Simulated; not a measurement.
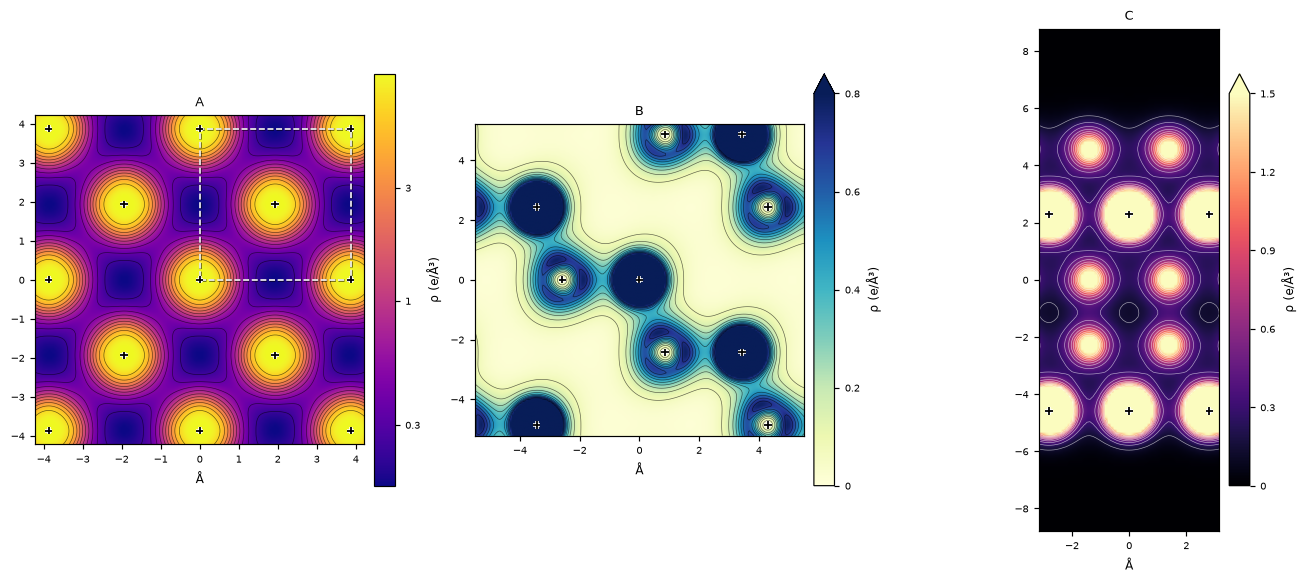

The valence electron density of 3 systems, each on a plane through atoms (crosses mark nuclei in the plane).

All numbers below come from DFT PBE, scalar-relativistic, plane waves, PAW.

System 1: Pt (slab), the (010) plane of the calculation cell, a cut from vacuum to vacuum. 

```
Pt
1.0
     2.80738    0.00000    0.00000
    -1.40369    2.43126    0.00000
     0.00000    0.00000   24.16886
Pt
5
Direct
  0.66667 0.33333 0.31032
  0.33333 0.66667 0.40516
  0.00000 0.00000 0.50000
  0.66667 0.33333 0.59484
  0.33333 0.66667 0.68968
```

System 2: Ir, the (010) plane of the conventional cell. Space group Fm-3m; a cell that goes back to a database of computed crystals (as listed there, or changed since), not necessarily the ambient phase; computed without spin polarisation.

```xyz
4
Lattice="3.8707 0.0000 0.0000 0.0000 3.8707 0.0000 0.0000 0.0000 3.8707" Properties=species:S:1:pos:R:3 pbc="T T T"
Ir    0.0000    0.0000    0.0000
Ir    1.9353    1.9353    0.0000
Ir    1.9353    0.0000    1.9353
Ir    0.0000    1.9353    1.9353
```

System 3: InP, the (100) plane of the calculation cell. Space group F-43m; a cell that goes back to a database of computed crystals (as listed there, or changed since), not necessarily the ambient phase.

Q: Match each panel to its system.

A: Panel A is system 2, Ir: the plane holds Ir. Ir–Ir (2.74 Å): the density is about 0.43 e/Å³ at the midpoint. Panel B is system 3, InP: the plane holds In and P. In–P (2.58 Å): ρ at the midpoint is about 0.43 e/Å³. Panel C is system 1, Pt: the plane holds Pt. Pt–Pt (2.81 Å): ρ is about 0.35 e/Å³ halfway.

Wall time of the runs: PBE cell relaxation, 5.3 s on 4 threads of Arm Neoverse N1; PBE single point (2 runs, 5 to 32 atoms), 6.4 to 14 s each on 4 threads of Arm Neoverse V2. Launch command: `dft run input.yaml --threads 4 --pin off --max-ram 8192MiB --backend cpu --events-out ev --progress --plain --runs-dir out`. This isn't a like-for-like benchmark. The hosts were shared, and the program was a development build.
